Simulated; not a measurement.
Be₂Ag

Input file:

```
crystal:
  lattice:
    - [0.0, 3.2041039502, 3.2041039502]
    - [3.2041039502, 0.0, 3.2041039502]
    - [3.2041039502, 3.2041039502, 0.0]
  atoms:
    - { symbol: Be, position: [0.125, 0.125, 0.125] }
    - { symbol: Be, position: [0.625, 0.125, 0.125] }
    - { symbol: Be, position: [0.125, 0.125, 0.625] }
    - { symbol: Be, position: [0.125, 0.625, 0.125] }
    - { symbol: Ag, position: [0.5, 0.5, 0.5] }
    - { symbol: Ag, position: [0.75, 0.75, 0.75] }
basis:
  ecutwfc: 420
kpoints:
  mp_grid: { grid: [10, 10, 10] }
  band_path:
    path:
      - [[0.0, 0.0, 0.0], [0.5, 0.0, 0.5], [0.625, 0.25, 0.625]]
      - [[0.375, 0.375, 0.75], [0.0, 0.0, 0.0], [0.5, 0.5, 0.5], [0.5, 0.25, 0.75], [0.5, 0.0, 0.5]]
    npoints: 10
hamiltonian:
  xc: pbe
scf:
  occupations: { method: gaussian, width: 0.1 }
output:
  forces: true
  stress: true
  eigenvalues: true
  populations: true
  dos: { projected: true, de: 0.02 }
  bader: false
  write_density: true
  write_potential: true
  elf: true
  volumetric_format: npy
magnetization:
  noncollinear: true
  spin_orbit: true
```

Launched as:

```sh
dft run input.yaml --threads 1 --pin off --max-ram 2560MiB --backend cpu --events-out ev --progress --plain --runs-dir out
```

Below, planes, directions and counts refer to the conventional cell (a = 6.41 Å, b = 6.41 Å, c = 6.41 Å, α = 90.00°, β = 90.00°, γ = 90.00°).

Space group Fd-3m.

The calculation used DFT PBE, spin-orbit coupling, plane waves, PAW.

What will maps of the valence pseudo-density and electron localisation function show?

Answer. Be–Be (2.27 Å): the density is about 0.26 e/Å³ at the midpoint; the ELF peaks at about 0.70 between the atoms.
Be–Ag (2.66 Å): the density is about 0.25 e/Å³ at the midpoint, with its minimum of 0.21 e/Å³ about 1.0 Å from Be; the ELF is about 0.25 at the midpoint (no shared electron pair shows on this line).
Ag–Ag (2.77 Å): the density is about 0.27 e/Å³ at the midpoint; the ELF is about 0.20 at the midpoint; no localised pair shows between them.
The ELF has a maximum of about 0.80 in the space between the atoms, 1.4 Å from four Be atoms, on no atom or two-centre bond.

Metal or insulator at this level of theory?

Answer. It has no gap at the Fermi level in this calculation.

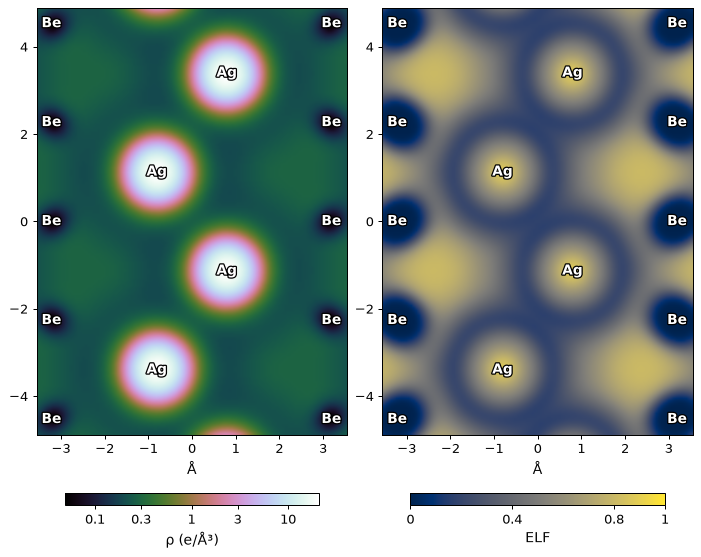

Computed valence pseudo-density and electron localisation function on the (110) plane of the conventional cell, in this order. 

The PBE single point with spin-orbit coupling behind this (6 atoms in its input) took 1.7 min of wall time on one thread of Arm Neoverse V1. The host was shared with other jobs. The program was a development build.
